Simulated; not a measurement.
NaNdS$_{2}$

```
Nd S Na
1.0
     4.06628    0.00000    0.00000
    -2.03314    3.52150    0.00000
     0.00000    0.00000   19.57869
Nd S Na
3 6 3
Direct
  0.00000 0.00000 0.00000
  0.66667 0.33333 0.33333
  0.33333 0.66667 0.66667
  0.00000 0.00000 0.25463
  0.66667 0.33333 0.58796
  0.33333 0.66667 0.92130
  0.66667 0.33333 0.07870
  0.33333 0.66667 0.41204
  0.00000 0.00000 0.74537
  0.33333 0.66667 0.16667
  0.00000 0.00000 0.50000
  0.66667 0.33333 0.83333
```

Space group R-3m; a structure from a database of computed crystals, not necessarily the ambient phase; computed pressure about 2 GPa in this cell; the SCF solution may not be the lowest one; no Hubbard U on the f states and no spin–orbit coupling; the program warned that an open shell was started evenly filled; spin-polarised.

Level of theory: Kohn-Sham DFT of a periodic cell, PBE, built-in PAW.

What can the converged valence pseudo-density, electron localisation function and spin density tell about the bonding?

Nd–S (2.81 Å): ρ is about 0.3 e/Å³ halfway; the ELF peaks at about 0.85 in the valence shell of S, 0.8 Å from its nucleus, and drops to about 0.20 between the two atoms; no shared electron pair shows on this line.
Na–S (2.91 Å): ρ at the midpoint is about 0.13 e/Å³; the ELF peaks at about 0.85 in the valence shell of S, 0.9 Å from its nucleus, and falls to about 0 next to Na: an ionic contact with no shared pair.
The spin density sits on Nd: +3.0 μB (×3) in one cell of 12 atoms, with smaller moments on S (up to −0.05 μB): parallel moments, as they must be, since the calculation's own cell holds one magnetic site. The cell of the calculation (4 atoms) carries 3.0 μB of net spin moment.

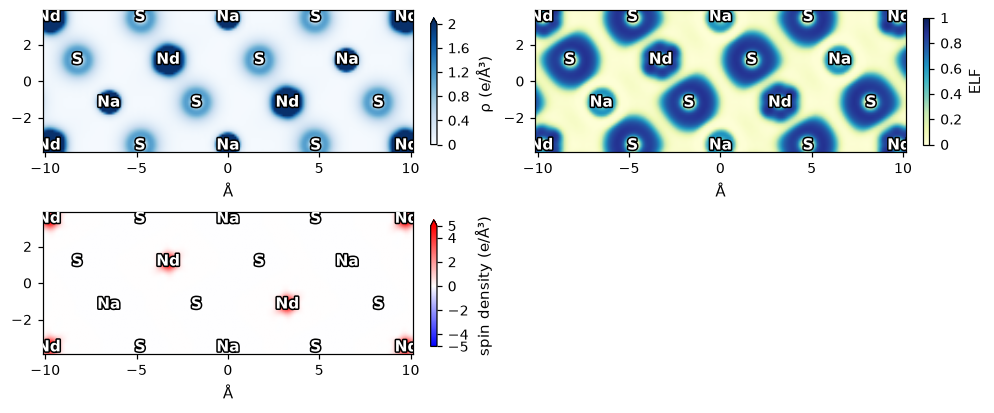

Computed valence pseudo-density, electron localisation function and spin density on the (110) plane of the conventional cell, in this order. 

In a PAW calculation such maps are meaningful between the atoms, not at the nuclei.

The PBE single point behind this (4 atoms in its input) took 21 s (wall time) on 2 threads of Intel Xeon at 2.7 GHz, with a peak memory of 0.55 GiB. Command: `dft run input.yaml --threads 2 --pin off --max-ram 5120MiB --backend cpu --events-out ev --progress --plain --runs-dir out`. The host was shared, and the program was a development build.
